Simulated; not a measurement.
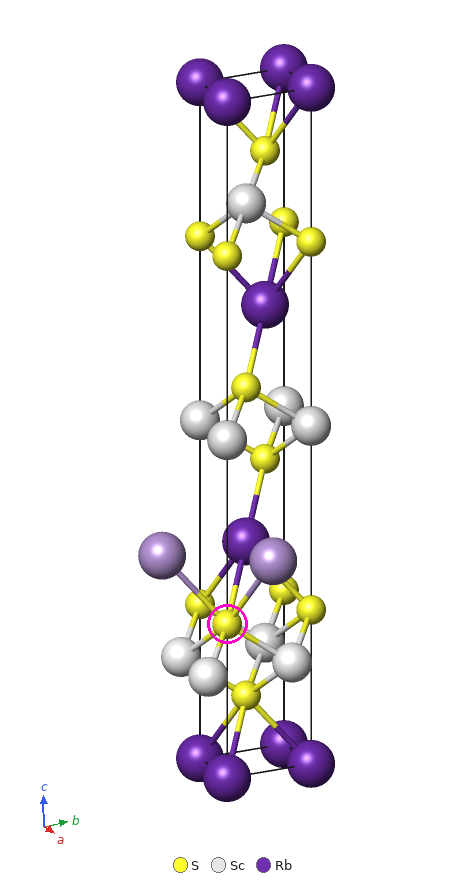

Drawn in the ball-and-stick manner and seen slightly off an axis. Lines trace the edges of the drawn cell (a repeat of the simulation cell). The neighbours of the ringed atom that lie outside the box are added in fainter colours.

The lattice constants are a = 3.851 Å, b = 3.872 Å, c = 22.752 Å, α = 90.00°, β = 90.00°, γ = 120.54°.

What composition does the cell have?

RbScS₂. The cell holds 3 Rb, 3 Sc, 6 S, counting shared atoms by their share.

One atom is circled. What is it, and what surrounds it?

It is a sulfur atom, bonded to three Sc and three Rb in a distorted octahedral arrangement (about 2.6 Å to Sc, 3.3 Å to Rb).

How far does the bonding extend?

With all bonds counted the structure is a three-dimensional framework. Leaving out the bonds to Rb, what remains is ScS2 layers parallel to (001).

Provenance: a structure based on an entry of the Crystallography Open Database. The cell was then strained or its atoms displaced on purpose. It was the input of a calculation with the program.

The PBE single point behind this (4 atoms in its input) took 6.6 s of wall time on 4 threads of Arm Neoverse V2, with a peak memory of 0.69 GiB. Command: `dft run input.yaml --threads 4 --pin off --max-ram 4608MiB --backend cpu --events-out ev --progress --plain --runs-dir out`. The host was shared, so the time is rough. The program was a development build.
